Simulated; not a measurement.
Structure data:

```cif
data_structure
_symmetry_space_group_name_H-M 'P -3 m 1'
_symmetry_Int_Tables_number 164
_cell_length_a 7.7874
_cell_length_b 7.7874
_cell_length_c 6.2694
_cell_angle_alpha 90.000
_cell_angle_beta 90.000
_cell_angle_gamma 120.000
_cell_volume 329.26
loop_
_atom_site_label
_atom_site_type_symbol
_atom_site_symmetry_multiplicity
_atom_site_Wyckoff_symbol
_atom_site_fract_x
_atom_site_fract_y
_atom_site_fract_z
_atom_site_occupancy
Th1 Th 1 a 0.00000 0.00000 0.00000 1
Cl1 Cl 6 i 0.16706 0.83294 0.23545 1
Cs1 Cs 2 d 0.33333 0.66667 0.73105 1
```

### What would you see if this were drawn?

It has the composition Cs2ThCl6. The lattice is primitive hexagonal and the space group P-3m1 (No. 164). With Z = 1, the cell contains 2 Cs, 1 Th, 6 Cl. The polyhedra are ThCl6 octahedra; they share no atoms with one another. Th bonds to six Cl in an octahedral arrangement at 2.69 Å. About every Cl there are four Cs and one Th in a distorted square pyramidal arrangement (3.83 to 3.90 Å to Cs, 2.69 Å to Th). The neighbours of Cs are twelve Cl in an anticuboctahedral arrangement at 3.83 to 3.90 Å. With all bonds counted the structure is a three-dimensional framework. Leaving out the bonds to Cs, what remains is separate ThCl6 groups.

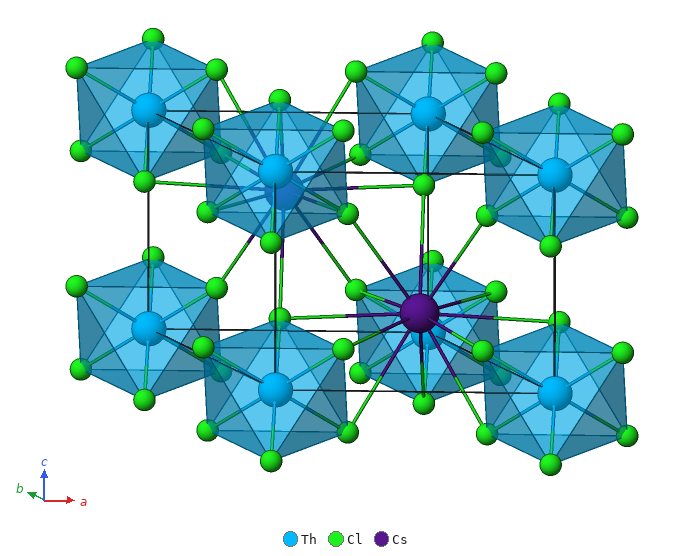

We look at a polyhedral model of the crystal slightly off an axis. The parallelepiped is the conventional unit cell. Some atoms of the next cells are drawn as well. Colours: caesium purple, thorium blue, chlorine green.

Starting structure: a structure as deposited in the Crystallography Open Database, scaled to 100.8 % of the listed volume. The picture shows the end point of a geometry optimisation with DFT, PAW plane waves, PBE.

Timing: the run behind this (9 atoms in its input) took 1.8 min of wall time on 2 threads (processor not recorded). The command was `dft run input.yaml --threads 2 --pin off --max-ram 2560MiB --backend cpu --events-out ev --progress --plain --runs-dir out`. The program was a development build.
